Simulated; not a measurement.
Given this structure:

```
V N
1.0
     4.11668    0.00000    0.00000
     0.00000    4.11668    0.00000
     0.00000    0.00000    4.11668
V N
4 4
Direct
  0.00000 0.00000 0.00000
  0.00000 0.50000 0.50000
  0.50000 0.00000 0.50000
  0.50000 0.50000 0.00000
  0.50000 0.00000 0.00000
  0.50000 0.50000 0.50000
  0.00000 0.00000 0.50000
  0.00000 0.50000 0.00000
```

Characterise the structure given above.

The formula is VN. Space group Fm-3m (No. 225), lattice face-centred cubic. Prototype: rock salt (NaCl type). Atoms per cell: 8 (4 V, 4 N). The polyhedra are VN6 octahedra; they share corners and edges. The neighbours of V are six N in an octahedral arrangement at 2.06 Å. Around each N lie six V in an octahedral arrangement at 2.06 Å. Some metal-metal contacts may not be counted. The bonds build a three-dimensional framework.

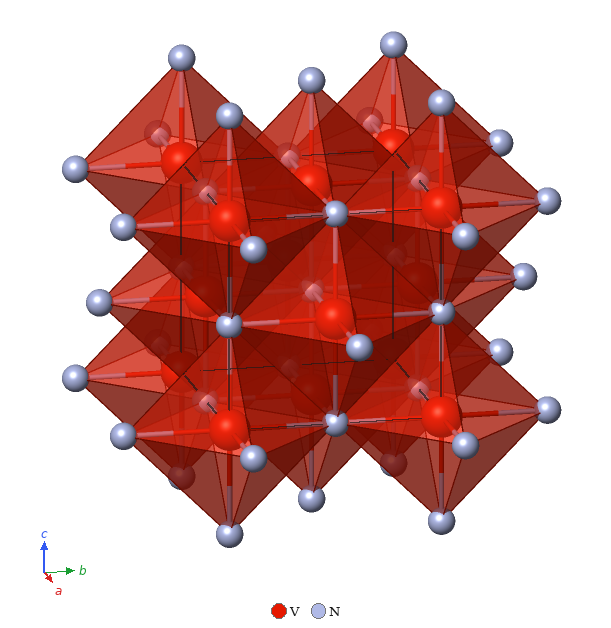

A polyhedral rendering, viewed slightly off an axis. The conventional unit cell is drawn as a box. Some atoms of the next cells are drawn as well.

The model was built from a structure as deposited in the Crystallography Open Database. The geometry is the end of a relaxation with the program, DFT PBE, scalar-relativistic, plane waves, PAW.

A run of the PBE cell relaxation behind this (2 atoms in its input) took 97 s of wall time on one thread of Intel Xeon Platinum 8259CL (Skylake/Cascade Lake), with a peak memory of 0.51 GiB. The command was `dft run input.yaml --threads 1 --pin off --max-ram 2560MiB --backend cpu --events-out ev --progress --plain --runs-dir out`. The host was shared with other jobs. The program was a development build.
